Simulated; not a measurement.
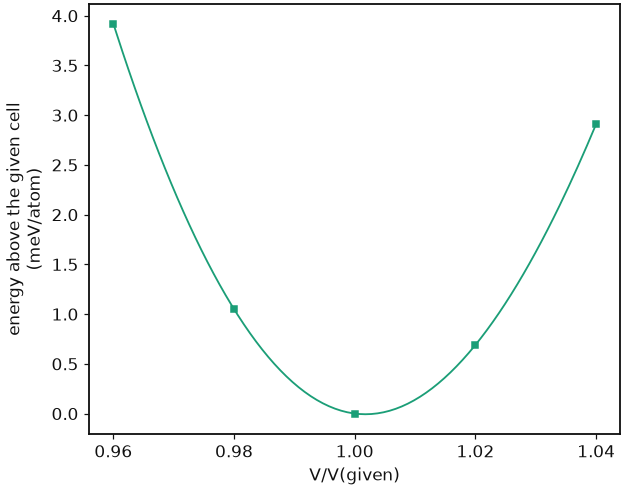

Calculation: plane-wave density functional theory, PAW datasets, Gaussian smearing 0.05 eV: equation of state, the given zero-pressure cell scaled in volume with shape and atoms relaxed (as far as symmetry leaves them free). Level: PBEsol with D3(BJ), no spin polarisation. The state reached is without moments.

```
                setting   value
exact exchange fraction       0
          fraction rule   fixed
     exchange screening   0 1/Å
            wave cutoff  420 eV
                 k mesh   8×8×8
```

Cell as given: a = 3.696 Å, b = 3.696 Å, c = 3.696 Å, α = 60.00°, β = 60.00°, γ = 60.00°; 2 atoms.

Energy above the given cell against V/V(given) for KF, space group Fm-3m (No. 225).

V(given) is 17.85 Å³/atom.

The energy above the given cell is 3.92 meV/atom at V/V(given) 0.96 and 2.91 meV/atom at 1.04; the lowest computed point is at V/V(given) 1.00 (0.00 meV/atom), and no other minimum shows. The bulk modulus is 37.8 GPa. The gap on the k mesh is 6.39 eV.

One of the inputs:
```
crystal:
  lattice:
    - [0.0, 2.6134681842, 2.6134681842]
    - [2.6134681842, 0.0, 2.6134681842]
    - [2.6134681842, 2.6134681842, 0.0]
  atoms:
    - { symbol: K, position: [0.0, 0.0, 0.0] }
    - { symbol: F, position: [0.5, 0.5, 0.5] }
basis:
  ecutwfc: 420
  ecutrho_ratio: 4
kpoints:
  mp_grid: { grid: [8, 8, 8] }
hamiltonian:
  xc: pbesol
  dispersion: d3bj
scf:
  occupations: { method: gaussian, width: 0.05 }
output:
  forces: true
  stress: true
  eigenvalues: true
```

Run as:
```bash
dft run input.yaml --threads 4 --pin off --max-ram 8192MiB --backend cpu --events-out ev --progress --plain --runs-dir out
```

Run times: 5 of the runs behind this (inputs of 2 atoms) took 0.41 to 0.45 s of wall time each (median 0.44 s), on 4 threads of Arm Neoverse V1. The hosts were shared, and the program was a development build.
